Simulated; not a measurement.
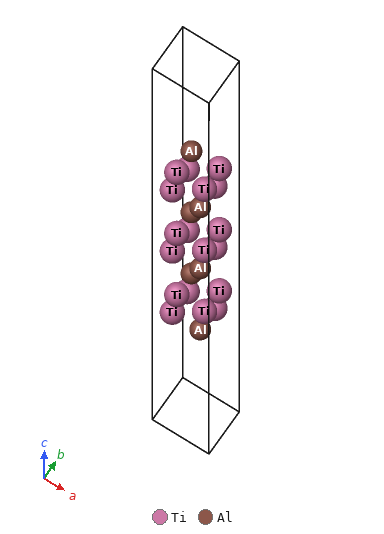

A spheres-only rendering, viewed from a general direction. The edges of the simulation cell are marked. Cell: a = 5.747 Å, b = 5.747 Å, c = 26.578 Å, α = 90.00°, β = 90.00°, γ = 120.00°.

Its composition is Ti3Al. Content of the cell: 18 Ti, 6 Al (Z = 6). Ti takes three kinds of site: 6i with six Ti and three Al (about 2.8 to 2.9 Å to Ti, 2.9 Å to Al); 6i with eight Ti and four Al in an anticuboctahedral arrangement (about 2.8 to 2.9 Å to Ti, 2.9 Å to Al); 6i with eight Ti and four Al in an anticuboctahedral arrangement (about 2.8 to 2.9 Å to Ti, 2.9 Å to Al). Al takes three kinds of site: 2d with nine Ti at about 2.8 Å; 2d with twelve Ti in an anticuboctahedral arrangement at about 2.8 Å; 2d with twelve Ti in an anticuboctahedral arrangement at about 2.8 Å.

It goes back to a structure as deposited in the Crystallography Open Database, from which, or from its relaxed cell, a slab was cut. Earlier steps of the study, as a rule a relaxation of our own, may have changed the cell and positions, so they can lie some per cent off the listed ones. It went into a calculation with the program.

Run time: the r2SCAN single point behind this (24 atoms in its input) needed 34 s of wall time on 4 threads of Intel Xeon 6975P-C (Granite Rapids), with a peak memory of 4 GiB. Launch command: `dft run input.yaml --threads 4 --pin off --max-ram 10240MiB --backend cpu --events-out ev --progress --plain --runs-dir out`. The host was shared, and the program was a development build.
